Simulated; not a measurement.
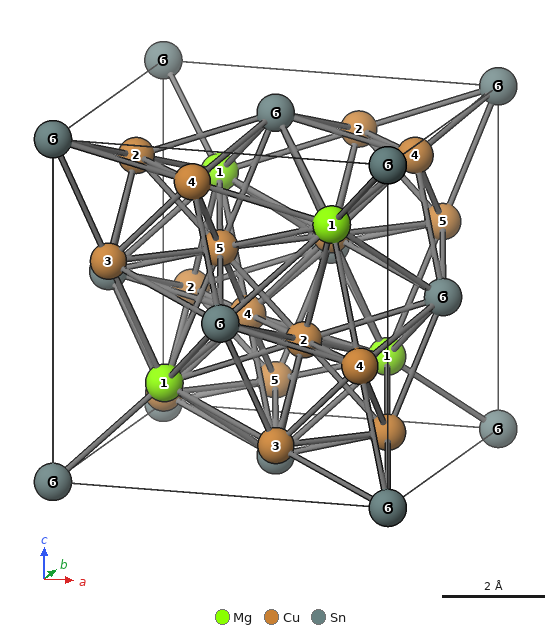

Reference structure: crystalline MgCu4Sn (set up in F-43m). The picture is a ball-and-stick view of the conventional cell (4 times the calculation's cell), seen slightly off an axis. Lengths and directions refer to the drawn axes.

These are results of DFT PBEsol, scalar-relativistic, plane waves, PAW, not measurements. (plane-wave cutoff 420 eV; k-point mesh 10 × 10 × 10; occupations gaussian; smearing width 0.1 eV; no spin polarisation)

Change: The volume is changed by +6.0 %. The atoms are relaxed in that cell.

Q: What is the effect?

A: The volume changes by +6.0 %, with a = b = c 6.964 → 7.101 Å (+2.0 %). The atoms keep their places relative to the cell (all moves are under 0.005 Å). Near-neighbour distances before and after: Mg–Sn 3.016 → 3.075 Å, Cu–Sn 2.888 → 2.945 Å, Cu–Mg 2.886 → 2.943 Å, Cu–Cu 2.470 → 2.518 Å. The space group stays F-43m (No. 216). Energy change: +16.4 meV per atom. Pressure: 0.0 GPa before, −5.9 GPa after. It is metallic before and after.

Drawn alike, the variant:

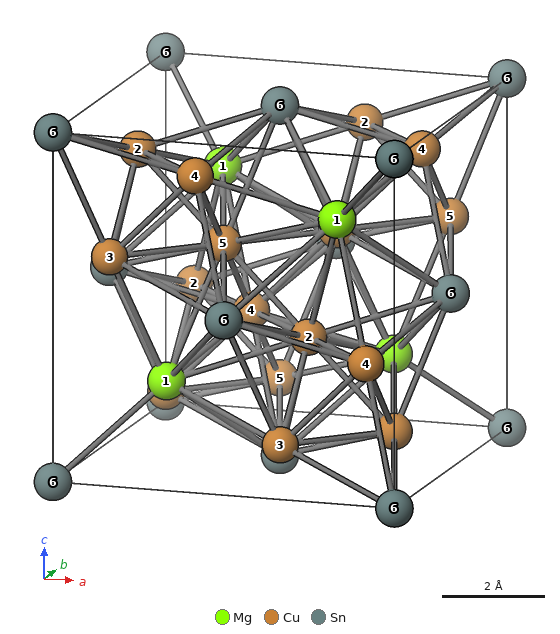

Wall times with 6 atoms in the input: PBEsol relaxation, 67 s; PBEsol single point, 3.2 min. They ran on one thread of Arm Neoverse V1. This isn't a like-for-like benchmark. The hosts were shared, so the times are rough. The program was a development build.
